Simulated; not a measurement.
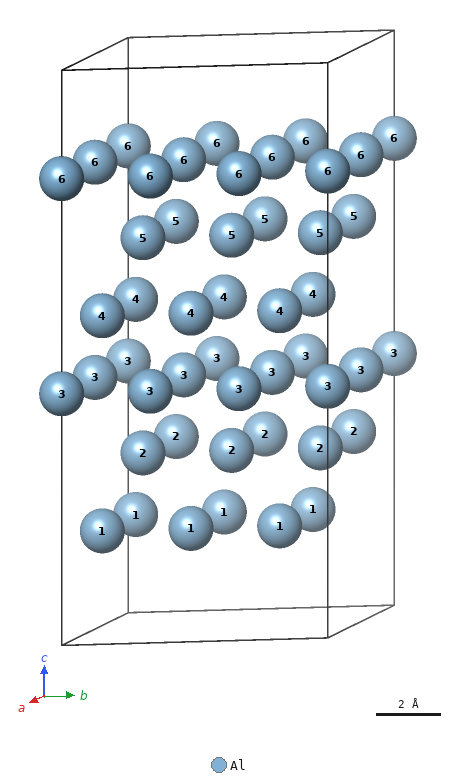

**Figure 1.** The structure (spheres-only view of the 2 × 3 repeat of the cell, with the vacuum cut short, seen slightly off an axis; atoms are numbered from 1 in the order of the input).

Al: single-point calculation

System: Al (slab, 6 atoms in the cell).
Method: DFT PBEsol, scalar-relativistic, plane waves, PAW, no spin polarisation.

The structure derives from an entry of the Crystallography Open Database. Figures and captions count atoms from 1; the log counts them from 0 in places.

Log
```
Engine: dft, aarch64-unknown-linux-gnu
Pseudopotentials: kind: paw
Pseudopotential: Al, paw, valence charge 3, recommended cutoff 420 eV (normal), Al.paw
Functional definition: PBEsol
  exchange = pbesol_x
  correlation = pbesol_c
Crystal: 6 atoms, lattice volume = 185.673 Å³
Basis set: ecut = 420 eV, 3653 PW (Γ), exchange–correlation on 40×40×360 points (8 copies of the dense FFT grid, shifted against one another)
Bands: 15, of which v1, the nominal top of the filled ones, is band 9 counted from 1 (8 counted from 0)
Symmetry: 6 space group operations
k-points: 19 of 144 (time reversal used)
Non-local potential: Al, projectors of the file, l = 0: 2, l = 1: 2, l = 2: 1
PAW form: soft (Blöchl's): semilocal exchange-correlation on the pseudo side does not see the compensation charge
PAW frozen core: Al, regenerated for the run's functional, and the local potential with it (the file was generated under x = pbe(κ = 0.804, μ = 0.2195149727645171), c = pbe(β = 0.06672455060314922))
PAW one-centre angular grid: Al, 110 points (default); XC on 64 Gauss nodes
Initial density: superposition of atomic densities (neutral atoms: chi_scale 0, normalization atom), corrected by the library's trained network
Initial wavefunctions: pseudopotential atomic-orbital guess
Functional: x = pbesol(κ = 0.804, μ = 0.12345679012345678), c = pbesol(β = 0.046)
SCF iter   1: F=—  HF=-3146.474920 eV  |F-HF|=—  |Δ(HF+E_count)|=         —  Δρ=1.67e-3  dr2=1.43e-1  ethr=1.77e-3  p=-0.000 e·Å  D=-7.99e-15 V/Å  ΔV_dip=0.00 eV  dr2_dipole=1.76e-6  V_vac-E_F(+/−)=4.16/4.16 eV  ⟨swp⟩=9.2  Hψ=2256  notcnv=0
efield: sawtooth ramp at fractional position 0.9500 (placed from the atoms, in the widest stretch of the axis that holds none; the zero of the levels goes with the place), width 0.1000; the density the first Hamiltonian is built on has a dipole p = -0.000 e·Å; the dipole correction subtracts the counter field D = -7.99e-15 V/Å, which shifts the + side's vacuum level by +0.00 eV against the − side's; the planar-averaged density in the ramp window peaks in size at 1.4e-4 e/Å³
preconditioner: auto → LDOS  [metal: Δε(μ)=0.004 eV  Ē_g=6.825 eV  σ=0.100 eV  W_gap=0.02  n_scr=14 (ndim 8)  ℏωp=11.6 eV  f_vac=0.386  D(μ)=3.79/eV (n_scr^D=16)  β→1.0]
SCF iter   2: F=—  HF=-3146.469978 eV  |F-HF|=—  |Δ(HF+E_count)|=   4.94e-3  Δρ=6.92e-4  dr2=4.32e-3  ethr=7.93e-4  p=0.000 e·Å  D=2.82e-5 V/Å  ΔV_dip=-0.00 eV  dr2_dipole=1.76e-6  V_vac-E_F(+/−)=4.10/4.10 eV  ⟨swp⟩=1.5  Hψ=466  notcnv=0  defer=11
SCF iter   3: F=—  HF=-3146.469666 eV  |F-HF|=—  |Δ(HF+E_count)|=   3.12e-4  Δρ=2.52e-4  dr2=2.19e-3  ethr=2.40e-5  p=0.000 e·Å  D=8.92e-6 V/Å  ΔV_dip=-0.00 eV  dr2_dipole=4.04e-7  V_vac-E_F(+/−)=4.15/4.15 eV  ⟨swp⟩=2.7  Hψ=436  notcnv=0  defer=11
SCF iter   4: F=—  HF=-3146.469595 eV  |F-HF|=—  |Δ(HF+E_count)|=   7.16e-5  Δρ=5.50e-5  dr2=2.36e-5  ethr=1.22e-5  p=-0.000 e·Å  D=-1.71e-5 V/Å  ΔV_dip=0.00 eV  dr2_dipole=9.21e-10  V_vac-E_F(+/−)=4.13/4.13 eV  ⟨swp⟩=1.5  Hψ=297  notcnv=0  defer=11
SCF iter   5: F=—  HF=-3146.469604 eV  |F-HF|=—  |Δ(HF+E_count)|=   9.35e-6  Δρ=1.38e-5  dr2=1.12e-6  ethr=1.31e-7  p=0.000 e·Å  D=1.85e-6 V/Å  ΔV_dip=-0.00 eV  dr2_dipole=1.66e-8  V_vac-E_F(+/−)=4.14/4.14 eV  ⟨swp⟩=2.3  Hψ=445  notcnv=0  defer=11
SCF iter   6: F=—  HF=-3146.469605 eV  |F-HF|=—  |Δ(HF+E_count)|=   4.61e-7  Δρ=4.58e-6  dr2=1.44e-7  ethr=5.56e-10  p=-0.000 e·Å  D=-2.89e-6 V/Å  ΔV_dip=0.00 eV  dr2_dipole=7.31e-10  V_vac-E_F(+/−)=4.14/4.14 eV  ⟨swp⟩=17.9  Hψ=2698  notcnv=0
SCF iter   7: F=-3146.469605 eV  HF=-3146.469605 eV  |F-HF|=1.73e-8  |Δ(HF+E_count)|=   2.16e-8  Δρ=1.29e-6  dr2=3.12e-8  ethr=5.56e-10  p=0.000 e·Å  D=3.52e-7 V/Å  ΔV_dip=-0.00 eV  dr2_dipole=3.27e-10  V_vac-E_F(+/−)=4.14/4.14 eV  ⟨swp⟩=10.5  Hψ=1952  notcnv=0
SCF 1 converged in 7 iterations: F = -3146.469605 eV  dr2 = 3.12e-8
  greatest PAW one-centre occupation: 0.467 electrons in one spin orbital (limit 2), on the Al atom at site 5 (counted from 0), in its partial waves of l = 0
WARN: The output density's exchange-correlation potential varies sharply where the density is thin. Do not read a vacuum level from v_tot or v_xc, or from such a field of the output density. On a cell that repeats whose density bears no net charge and no dipole along the vacuum's axis use v_es (v_loc + v_h of the components); under efield.dipole_correction with no amplitude use v_es + v_field, which holds any external_charges[].barrier, or the levels of the report's work_function block, which leave it out; under a non-zero efield.amplitude the vacuum is tilted and has no level; on a cell that repeats and bears such a dipole with no correction it is tilted too, and efield.dipole_correction with no amplitude gives each side of its ramp a level where efield: is served; in a cell that repeats whose density bears a net charge (total_charge, or a fill off its count) it is curved and has none; of a slab under crystal.periodic whose density bears no net charge use v_es, which has a level on each side, short of where the two are joined; of another it falls or rises all the way out and has none; of a slab beside external_charges read slab_vacuum_level instead, which it has where they leave it neutral. The grid or the basis barely resolves most such structure, and the values can differ between equally converged runs; as a rule a tighter scf.convergence.dr2_threshold does not remove it. Where the density itself ripples (under the LDA too) a higher basis.ecutwfc lessens it. The files hold the spikes' plane waves up to the density's cutoff. Files: v_tot_of_output_density and the like, and their columns of v_z.tsv (output.write_potential); v_xc_of_output_density and the like, and their columns of v_comp_z.tsv (output.write_potential_components). Measured: with its Gaussian average of σ = 0.25 Å subtracted twice, the exchange-correlation potential is over 0.1 eV at 6 of the grid points where the equally averaged density (valence and model cores) is under 1e-3 e/Å³, and 0.155 eV at the most among them, at an averaged density of 1.3e-8 e/Å³. The input density's (outcome.potential() and, of a run that writes arrays, v_tot and v_xc) is over 0.1 eV, so measured, at 16 points of its own thin density, 0.155 eV at the most. See output.write_potential in the manual, Limitations
SCF converged after 7 iterations
Free energy (F): -3146.469605 eV
Harris-Foulkes:  -3146.469605 eV  (|F-HF|=1.73e-8)
Internal energy: -3146.449031 eV  (E = F + TS)
E sigma→0 (E₀):  -3146.459318 eV
Entropy (-TS):   -0.020574 eV (-3.429 meV/atom)
Fermi energy:    2.253095 eV
Dipole field:    D = -0.000025 V/Å  (p = -0.000026 e·Å, saw-weighted, corrected)
Work function:   Φ+ = 4.1380 eV   Φ− = 4.1373 eV
Levels:          The Fermi level and band energies are counted from a zero that moves with the ramp; work functions are not
--- Per-component energies (eV) ---
  E_band       = -35.167751
  E_kinetic    = 134.865987
  E_local      = -4197.742951  (includes V_loc(G=0)·N_el)
  E_nonlocal   = 62.959669
  E_hartree    = 2079.673535
  E_xc         = -234.851026
  E_vxc        = -172.852523  (∫ρ·V_xc dr)
  E_paw        = -2728.286830  (= ΣΔE_a)
  E_vpaw       = -21.735175  (= ΣTr[D̂ρ^β])
  E_aug_tail   = -0.000015  (compensation charges beyond the density's cutoff)
  E_efield     = 0.000000  (sawtooth field / dipole correction)
  E_vefield    = 0.000000  (∫n·V_field dr)
  E_ewald      = 1736.817766
  E_core_change = 0.114834  (= ΣΔE_core)
  E_smearing   = -0.020574  (= −TS)
  E_closure    = -0.000000  (closes the sum)
  Σ components = -3146.469605   (vs F -3146.469605, Δ=0.00e0)
--- Forces (eV/Å), atoms counted from 1 ---
  atom   1  Al     0.00000000     0.00000000    -0.05700976
  atom   2  Al     0.00000000     0.00000000     0.11920924
  atom   3  Al    -0.00000000     0.00000000    -0.04083528
  atom   4  Al     0.00000000    -0.00000000     0.04083902
  atom   5  Al    -0.00000000    -0.00000000    -0.11921264
  atom   6  Al     0.00000000    -0.00000000     0.05701337
  max |Σ_I F_I| component: 3.95e-6 eV/Å
--- Stress (GPa, compression-positive) ---
       -0.794687       0.000000      -0.000000
       -0.000000      -0.794687      -0.000000
       -0.000000       0.000000      -0.064300
  P = ⅓ Tr σ = -0.5512 GPa (-5.512 kbar)
--- Band table (eV; the first three rows and the last of 19) ---
  k-point 0: bands = ["-8.7216", "-8.2315", "-7.4144", "-6.2825", "-4.8662", "-3.1626", "-1.4464", "0.6612", "2.7688", "4.6899", "5.8613", "6.7851", "6.9381", "8.8043", "8.8964"]
  k-point 1: bands = ["-8.5520", "-8.0624", "-7.2462", "-6.1153", "-4.7001", "-2.9965", "-1.2877", "0.8196", "2.9243", "4.8445", "6.0257", "6.9458", "7.0985", "8.9411", "9.0425"]
  k-point 2: bands = ["-8.0446", "-7.5565", "-6.7427", "-5.6151", "-4.2034", "-2.5008", "-0.8127", "1.2904", "3.3795", "5.2784", "6.4890", "7.2840", "7.5199", "7.7253", "8.0657"]
  k-point 18: bands = ["-0.8286", "-0.8286", "-0.8281", "-0.4156", "-0.4156", "-0.2708", "0.2296", "0.4499", "0.4499", "0.9756", "1.6646", "1.6646", "3.1801", "3.1801", "3.4318"]
```

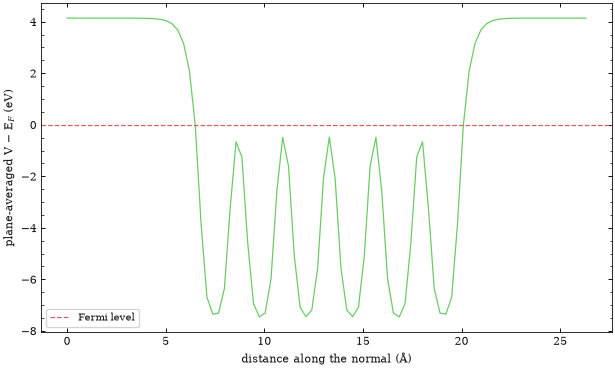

**Figure 2.** Plane average of the electrostatic potential energy of an electron across the cell, from the Fermi level. The vacuum level lies 4.14 eV above the Fermi level.

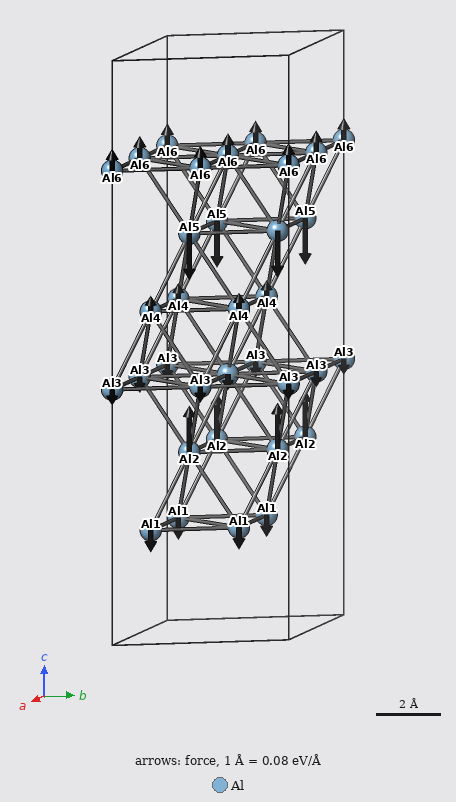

**Figure 3.** Forces on the atoms as black arrows (ball-and-stick view of the 2 × 2 repeat of the cell, with the vacuum cut short, seen slightly off an axis; atoms are numbered from 1 in the order of the input). The largest act on Al2, Al5 (0.12 eV/Å); Al1, Al6 (0.06 eV/Å); Al3, Al4 (0.04 eV/Å). The geometry is not a stationary point of this energy.

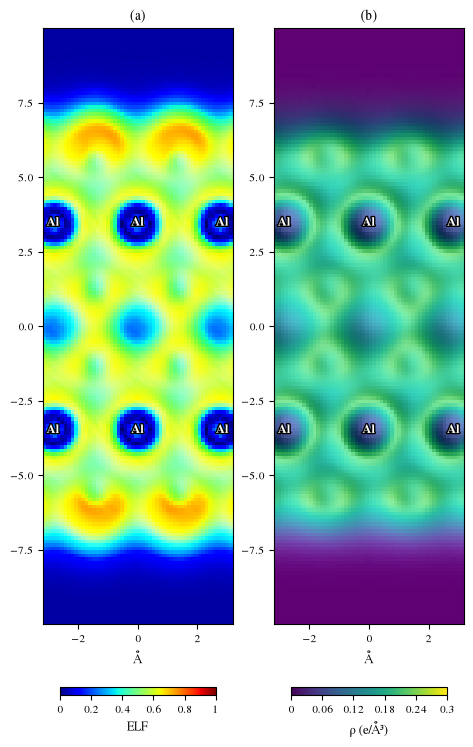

**Figure 4.** (a) electron localisation function; (b) valence charge density (pseudo) on the (100) plane of the calculation cell, a cut from vacuum to vacuum. The plane passes through Al nuclei. Al–Al (2.84 Å): ρ at the midpoint is about 0.2 e/Å³; the ELF is about 0.60 at the midpoint, as expected for metallic bonding. The density dies away to nearly zero in the vacuum. The plotted fields are those of the smooth pseudo-waves, so they aren't physical inside the PAW spheres.

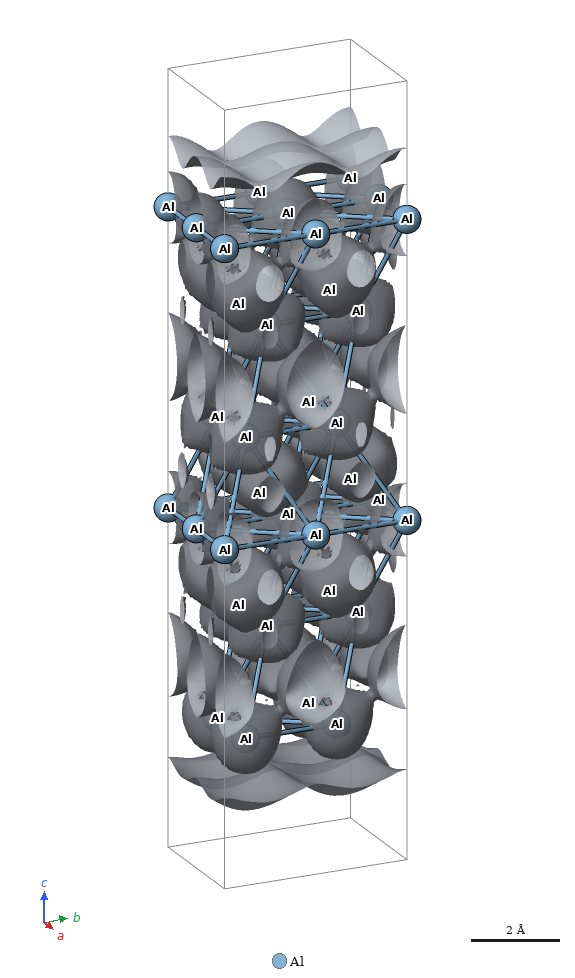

**Figure 5.** Isosurface of the ELF at 0.5 (grey), seen slightly off an axis. Core shells and regions of very low density are left out. Sticks mark near contacts. Counts are for one cell; the picture repeats the cell along the surface. Along the contacts the grid gives the following. Al–Al (2.84 Å): the ELF peaks at about 0.65 between the atoms.

The run was set up as follows.

Input
```yaml
crystal:
  lattice:
    - [2.8394492336, 0.0, 0.0]
    - [-1.4197246168, 2.459035169, 0.0]
    - [0.0, 0.0, 26.5920029547]
  atoms:
    - { symbol: Al, position: [0.6666666667, 0.3333333333, 0.2820396799] }
    - { symbol: Al, position: [0.3333333333, 0.6666666667, 0.3692238079] }
    - { symbol: Al, position: [0.0, 0.0, 0.456407936] }
    - { symbol: Al, position: [0.6666666667, 0.3333333333, 0.543592064] }
    - { symbol: Al, position: [0.3333333333, 0.6666666667, 0.6307761921] }
    - { symbol: Al, position: [0.0, 0.0, 0.7179603201] }
basis:
  ecutwfc: 420
kpoints:
  mp_grid: { grid: [12, 12, 1] }
hamiltonian:
  xc: pbesol
scf:
  occupations: { method: gaussian, width: 0.1 }
output:
  forces: true
  stress: true
  eigenvalues: true
  write_density: true
  write_potential: true
  elf: true
  volumetric_format: npy
efield:
  axis: 3
  dipole_correction: true
```

Launched with:
```bash
dft run input.yaml --threads 1 --pin off --max-ram 2560MiB --backend cpu --events-out ev --progress --plain --runs-dir out
```

Results in brief

- outcome: converged
- electrons treated: 18
- free energy: −3146.4696 eV
- work function, top face: 4.14 eV
- work function, bottom face: 4.14 eV
- Fermi energy: 2.253 eV
- gap on the k-point mesh: none (metallic)
- work function (upper face): 4.14 eV
- largest force (length of the vector): 0.119 eV/Å
- hardware: 1 thread of Arm Neoverse V1, 24 GiB of memory available, shared host
- wall time: 7.7 s
- peak memory: 0.34 GiB

The program warns: the exchange-correlation potential is rough where the density is thin.
